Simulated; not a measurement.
**What a change does: single-point calculation on H**

System: H (4 atoms in the cell).
Method of run 1: DFT r2SCAN, scalar-relativistic, plane waves, PAW, no spin polarisation.

The structure derives from a Materials Project entry. Text and figures count atoms from 1; the logs count them from 0 in places.

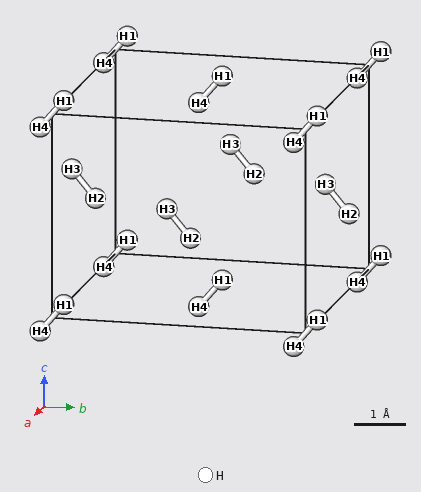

The structure as given in the input (ball-and-stick view of the cell 2 times as large as that of the calculation, set on its symmetry axes, seen slightly off an axis; atoms are numbered from 1 in the order of the input).

**Input file, run 1**
```yaml
crystal:
  lattice:
    - [2.6234813799, -2.5669048168, 0.0]
    - [2.6234813799, 2.5669048168, 0.0]
    - [0.0, 0.0, 4.141818]
  atoms:
    - { symbol: H, position: [0.95329563, 0.04670437, 0.06850889] }
    - { symbol: H, position: [0.45329563, 0.54670437, 0.43149111] }
    - { symbol: H, position: [0.54670437, 0.45329563, 0.56850889] }
    - { symbol: H, position: [0.04670437, 0.95329563, 0.93149111] }
basis:
  ecutwfc: 500
kpoints:
  mp_grid: { grid: [1, 1, 1] }
hamiltonian:
  xc: r2scan
scf:
  occupations: { method: gaussian, width: 0.02 }
output:
  forces: true
  stress: true
  eigenvalues: true
```

Hardware: 2 threads of an x86-64 CPU, shared host.

**Output, shortened to warnings, some set-up lines, iterations and results (run 1)**
```
Basis set: ecut = 500 eV, 1415 PW (Γ), exchange–correlation on 108×108×128 points (64 copies of the dense FFT grid, shifted against one another)
Symmetry: 8 space group operations
k-points: 1
Initial density: superposition of atomic densities (neutral atoms: chi_scale 0, normalization atom), corrected by the library's trained network
[...]
SCF iter   1: F=—  HF=-64.736181 eV  |F-HF|=—  |Δ(HF+E_count)|=         —  Δρ=5.76e-3  dr2=2.09e-2  dr2_τ=2.08e-2  ethr=1.77e-3  ⟨swp⟩=5.0  Hψ=50  notcnv=0
SCF iter   2: F=—  HF=-64.637855 eV  |F-HF|=—  |Δ(HF+E_count)|=   9.83e-2  Δρ=2.30e-3  dr2=3.66e-3  dr2_τ=5.96e-5  ethr=5.21e-4  ⟨swp⟩=3.0  Hψ=21  notcnv=0
SCF iter   3: F=—  HF=-64.640794 eV  |F-HF|=—  |Δ(HF+E_count)|=   2.94e-3  Δρ=2.78e-4  dr2=3.41e-5  dr2_τ=2.05e-6  ethr=9.14e-5  ⟨swp⟩=2.0  Hψ=12  notcnv=0
SCF iter   4: F=—  HF=-64.640956 eV  |F-HF|=—  |Δ(HF+E_count)|=   1.62e-4  Δρ=2.12e-5  dr2=1.59e-7  dr2_τ=2.35e-8  ethr=8.53e-7  ⟨swp⟩=2.0  Hψ=12  notcnv=0
SCF iter   5: F=-64.640956 eV  HF=-64.640956 eV  |F-HF|=5.34e-8  |Δ(HF+E_count)|=   2.25e-8  Δρ=3.49e-6  dr2=5.55e-9  dr2_τ=3.16e-10  ethr=3.98e-9  ⟨swp⟩=2.0  Hψ=8  notcnv=0
SCF iter   6: F=-64.640957 eV  HF=-64.640957 eV  |F-HF|=2.62e-11  |Δ(HF+E_count)|=   6.14e-8  Δρ=8.91e-7  dr2=3.21e-10  dr2_τ=1.49e-11  ethr=1.39e-10  ⟨swp⟩=2.0  Hψ=19  …
SCF 1 converged in 6 iterations: F = -64.640957 eV  dr2 = 3.21e-10
SCF converged after 6 iterations
Free energy (F): -64.640957 eV
Harris-Foulkes:  -64.640957 eV  (|F-HF|=2.62e-11)
Internal energy: -64.640957 eV  (E = F + TS)
E sigma→0 (E₀):  -64.640957 eV
Fermi energy:    -2.898646 eV
--- Per-component energies (eV) ---
  E_band       = -40.089587
  E_kinetic    = 51.372619
  E_local      = -92.412489  (includes V_loc(G=0)·N_el)
  E_nonlocal   = 6.703107
  E_hartree    = 21.770462
  E_xc         = -34.871951
  E_vxc        = -49.066801  (∫ρ·V_xc dr)
  E_paw        = -2.275050  (= ΣΔE_a)
  E_vpaw       = -2.969975  (= ΣTr[D̂ρ^β])
  E_aug_tail   = -0.001720  (compensation charges beyond the density's cutoff)
  E_vtau       = 2.744622  (kinetic-family band-sum trace: ∫τ·v_τ [+ j·A + Jᵃ·Aᵃ] dr)
  E_ewald      = -14.925936
  E_smearing   = -0.000000  (= −TS)
  E_closure    = -0.000000  (closes the sum)
  Σ components = -64.640957   (vs F -64.640957, Δ=0.00e0)
--- Forces (eV/Å), atoms counted from 1 ---
  atom   1  H     -0.00000000     0.34675207     0.30635970
  atom   2  H      0.00000000     0.34675207    -0.30635970
  atom   3  H     -0.00000000    -0.34675207     0.30635970
  atom   4  H      0.00000000    -0.34675207    -0.30635970
  max |Σ_I F_I| component: 1.11e-16 eV/Å
--- Stress (GPa, compression-positive) ---
       -6.526673      -0.000000       0.000000
       -0.000000      -4.575341       0.000000
        0.000000       0.000000       0.279424
  P = ⅓ Tr σ = -3.6075 GPa (-36.075 kbar)
```

For run 2 the input was changed thus:
```diff
-  mp_grid: { grid: [1, 1, 1] }
+  mp_grid: { grid: [6, 6, 6] }
+  populations: true
```

Predict how the results change.

The free energy of run 2 is 216.4 meV per atom higher, which measures how much it depends on this numerical setting. The gap on the mesh goes from 12.47 to 10.09 eV. The pressure goes from −3.61 to 0.01 GPa. The largest force goes from 0.463 to 0.031 eV/Å. The number of SCF iterations is the same. The irreducible k-points go from 1 to 52.

**Output, shortened to warnings, some set-up lines, iterations and results (run 2)**
```
Basis set: ecut = 500 eV, 1415 PW (Γ), exchange–correlation on 108×108×128 points (64 copies of the dense FFT grid, shifted against one another)
Symmetry: 8 space group operations
k-points: 52 of 216
Initial density: superposition of atomic densities (neutral atoms: chi_scale 0, normalization atom), corrected by the library's trained network
[...]
SCF iter   1: F=—  HF=-63.887553 eV  |F-HF|=—  |Δ(HF+E_count)|=         —  Δρ=1.01e-3  dr2=2.35e-4  dr2_τ=2.49e-2  ethr=1.77e-3  ⟨swp⟩=4.0  Hψ=2537  notcnv=0
SCF iter   2: F=—  HF=-63.775590 eV  |F-HF|=—  |Δ(HF+E_count)|=   1.12e-1  Δρ=5.37e-4  dr2=6.10e-5  dr2_τ=1.54e-5  ethr=5.88e-6  ⟨swp⟩=3.0  Hψ=1248  notcnv=0
SCF iter   3: F=—  HF=-63.775373 eV  |F-HF|=—  |Δ(HF+E_count)|=   2.17e-4  Δρ=7.07e-5  dr2=1.43e-6  dr2_τ=2.73e-7  ethr=1.52e-6  ⟨swp⟩=2.0  Hψ=625  notcnv=0
SCF iter   4: F=-63.775396 eV  HF=-63.775395 eV  |F-HF|=9.02e-7  |Δ(HF+E_count)|=   2.20e-5  Δρ=1.84e-5  dr2=8.72e-8  dr2_τ=2.22e-8  ethr=3.58e-8  ⟨swp⟩=2.0  Hψ=624  notcnv=0
SCF iter   5: F=-63.775396 eV  HF=-63.775396 eV  |F-HF|=8.06e-9  |Δ(HF+E_count)|=   1.02e-6  Δρ=2.18e-6  dr2=9.91e-10  dr2_τ=3.91e-10  ethr=2.18e-9  ⟨swp⟩=2.0  Hψ=416  …
SCF iter   6: F=-63.775396 eV  HF=-63.775396 eV  |F-HF|=5.75e-9  |Δ(HF+E_count)|=   3.81e-9  Δρ=1.22e-6  dr2=3.93e-10  dr2_τ=6.01e-11  ethr=2.48e-11  ⟨swp⟩=1.0  Hψ=884  …
SCF 1 converged in 6 iterations: F = -63.775396 eV  dr2 = 3.93e-10
SCF converged after 6 iterations
Free energy (F): -63.775396 eV
Harris-Foulkes:  -63.775396 eV  (|F-HF|=5.75e-9)
Internal energy: -63.775396 eV  (E = F + TS)
E sigma→0 (E₀):  -63.775396 eV
Fermi energy:    -3.833199 eV
--- Per-component energies (eV) ---
  E_band       = -38.222941
  E_kinetic    = 54.109702
  E_local      = -94.913164  (includes V_loc(G=0)·N_el)
  E_nonlocal   = 6.853556
  E_hartree    = 23.016385
  E_xc         = -35.569843
  E_vxc        = -50.062877  (∫ρ·V_xc dr)
  E_paw        = -2.344337  (= ΣΔE_a)
  E_vpaw       = -3.058949  (= ΣTr[D̂ρ^β])
  E_aug_tail   = -0.001759  (compensation charges beyond the density's cutoff)
  E_vtau       = 2.817654  (kinetic-family band-sum trace: ∫τ·v_τ [+ j·A + Jᵃ·Aᵃ] dr)
  E_ewald      = -14.925936
  E_smearing   = -0.000000  (= −TS)
  E_closure    = 0.000000  (closes the sum)
  Σ components = -63.775396   (vs F -63.775396, Δ=0.00e0)
--- Forces (eV/Å), atoms counted from 1 ---
  atom   1  H      0.00000000    -0.02066573    -0.02361716
  atom   2  H     -0.00000000    -0.02066573     0.02361716
  atom   3  H      0.00000000     0.02066573    -0.02361716
  atom   4  H     -0.00000000     0.02066573     0.02361716
  max |Σ_I F_I| component: 2.71e-20 eV/Å
--- Stress (GPa, compression-positive) ---
        0.036328      -0.000000       0.000000
       -0.000000      -0.022766      -0.000000
        0.000000      -0.000000       0.009153
  P = ⅓ Tr σ = 0.0076 GPa (0.076 kbar)
--- Löwdin populations: 4 sites ---
  site symbol       q [e]
     0      H      0.9697
     1      H      0.9697
     2      H      0.9697
     3      H      0.9697
  spilling = 0.030301 (of n_electrons = 4.000000)
```

**The two runs side by side**

| quantity | run 1 | run 2 |
| --- | --- | --- |
| outcome | converged | converged |
| free energy per atom (eV) | −16.1602 | −15.9438 |
| gap on the mesh (eV) | 12.47 | 10.09 |
| pressure (GPa) | −3.61 | 0.01 |
| largest force (eV/Å) | 0.463 | 0.031 |
| SCF iterations | 6 | 6 |
| irreducible k-points | 1 | 52 |
| plane waves at Γ | 1415 | 1415 |

For run 1: The k-point mesh may be coarse for a cell of this size, so the results may not be converged.

Run times: of two timed runs behind this (r2SCAN single point; inputs of 4 atoms), the shorter needed 0.22 s of wall time and the longer 0.72 s, on 2 threads (processor not recorded). The program was a development build.
